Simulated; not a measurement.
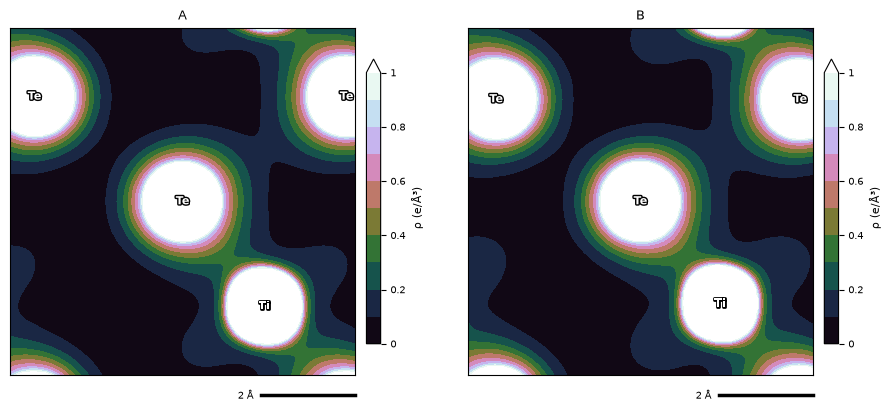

TiTe₂. The valence electron density of two cells that differ in size, on the (110) plane of each (indices in the axes of the calculation cell), at one length scale and on one colour scale: A has 28.4 Å³ an atom and B 26.2.

Computed with Kohn-Sham DFT of a periodic cell, r2SCAN, built-in PAW.

Core electrons are frozen (PAW), and the valence fields are smoothed inside the atomic spheres.

What does the compression do to the bonding and the properties?

From the larger cell to the smaller, the shortest Ti–Te contact goes from 2.82 to 2.75 Å, and the density at its midpoint from 0.34 to 0.38 e/Å³; the pressure goes from −2.7 to 2.4 GPa.

Cost: of two timed runs behind this (r2SCAN single point), the shorter took 5 s of wall time and the longer 6.5 s, on 2 threads of Intel Xeon Platinum 8375C (Ice Lake). Shared hosts; development build.
